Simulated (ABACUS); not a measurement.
## Geometry relaxation, with input and output: CsI (part 3 of 3)

Continued. System: CsI (Pm-3m, 2 atoms in the cell). Method: Kohn-Sham DFT of a periodic cell, PBE, PseudoDojo NC SR 0.5 PBE stringent, no spin polarisation (ABACUS 3.10.1); cutoff 1537.44 eV, 6×6×6 k-mesh, fermi-dirac of 0.05 eV. The structure derives from an entry of the Crystallography Open Database.

Geometry of the input (Å; fractional positions):
```
4.5667  0.0000  0.0000
0.0000  4.5667  0.0000
0.0000  0.0000  4.5667
Cs 0.0000  0.0000  0.0000
I  0.5000  0.5000  0.5000
```

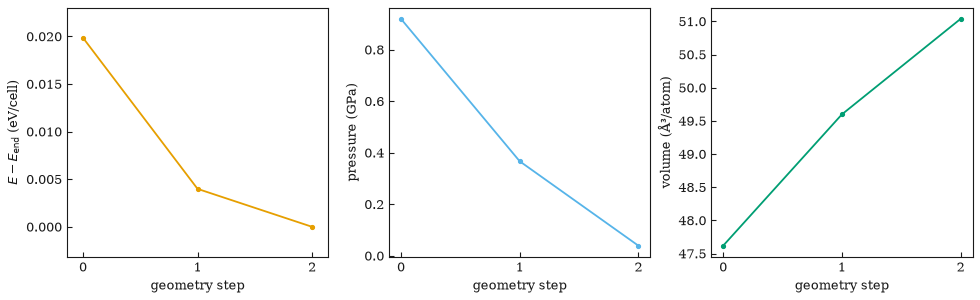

*Progress of the relaxation, step by step (steps are counted from 0).*

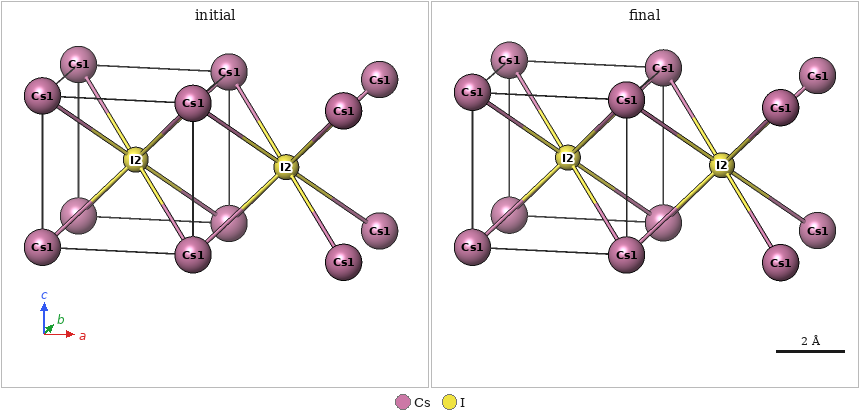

*Before (left) and after (right) the relaxation, at one scale (ball-and-stick view of the cell of the calculation, repeated 2 × 1 × 1, seen slightly off an axis).*

No atom moves by more than 0.005 Å relative to the cell. Cell: a = b = c 4.567 → 4.674 Å (+2.3 %). Volume +7.2 %. Distances before and after: Cs1–I2 3.955 → 4.047 Å. The space group stays Pm-3m (No. 221). Over 2 geometry steps the energy falls by 19.9 meV per cell of the calculation. All forces vanish by symmetry, so only the cell relaxes. Pressure: 0.92 GPa at the start and 0.04 GPa at the end. (Atoms are counted from 1 in the order of the input.)

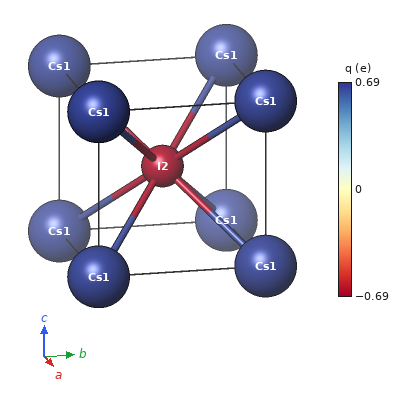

*Mulliken charges, as the colour of each atom (ball-and-stick view of the cell of the calculation, seen slightly off an axis; atoms are numbered from 1 in the order of the input).*

By element: Cs +0.66 and I −0.66 e.

**Results in brief**

```json
{"quantity": "outcome", "value": "converged"}
{"quantity": "space group (tolerance 0.01 Å)", "value": "Pm-3m (221)"}
{"quantity": "electrons treated", "value": "34"}
{"quantity": "free energy", "value": "−9149.2975 eV"}
{"quantity": "Fermi energy", "value": "6.195 eV"}
{"quantity": "pressure", "value": "0.04 GPa"}
{"quantity": "final volume", "value": "102.08 Å³"}
{"quantity": "largest force (length of the vector) at the end", "value": "under 0.001 eV/Å"}
{"quantity": "final cell", "value": "a = 4.674 Å, b = 4.674 Å, c = 4.674 Å, α = 90.00°, β = 90.00°, γ = 90.00°"}
{"quantity": "hardware", "value": "4 threads of AMD EPYC (Zen 5), 16 GiB of memory available, shared host"}
```

**Remarks**

Points of doubt noted for this run: home made orbitals.
